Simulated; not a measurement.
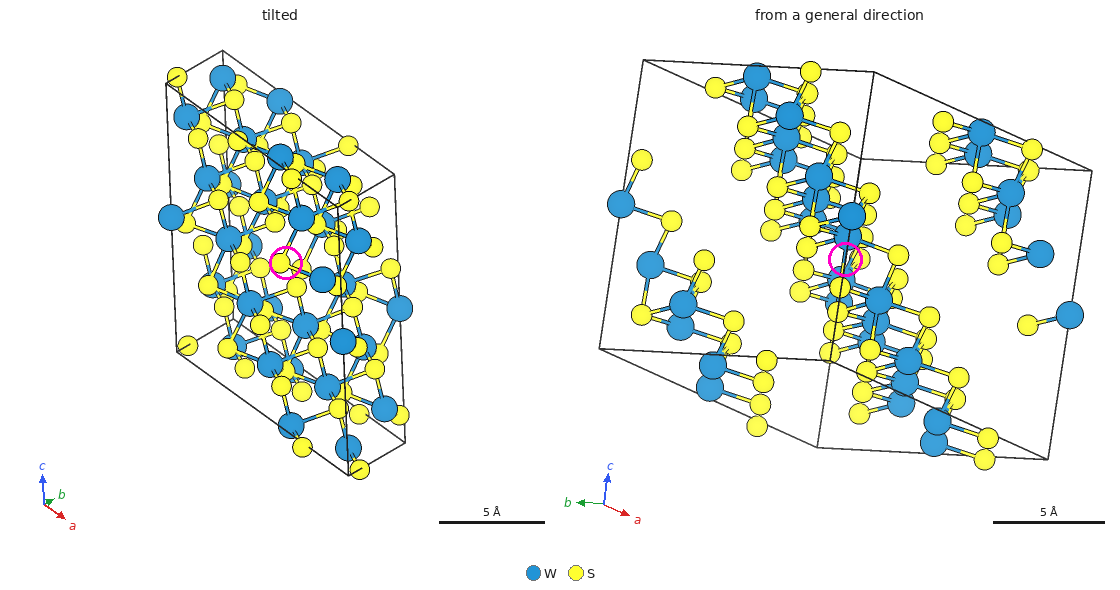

Ball-and-stick representation of a periodic structure, projected slightly off an axis and from a general direction. The lines enclose the supercell; boundary atoms appear with their images. The host is WS₂, in a cell of 72 sites, and the cell carries a charge of -1. A ring marks the defect's site.

Describe the defect.

A tungsten vacancy. Around the empty site lie six S at about 2.5 Å.

Results below were computed with DFT PBE, scalar-relativistic, plane waves, PAW; the settings were a basis cut at 420 eV, k-point mesh 1×1×1, Gaussian smearing of 0.01 eV, collinear spins.

Does the defect leave unpaired spin?

Yes, a net moment of 1.0 μB per cell in this solution.

The atoms were relaxed in the host's cell with DFT PBE, scalar-relativistic, plane waves, PAW.

Time and hardware: the PBE relaxation behind this (71 atoms in its input) needed 3.6 min (wall time) on 4 threads of Arm Neoverse V1, with a peak memory of 3.4 GiB. The machine was shared with other jobs. The program was a development build.
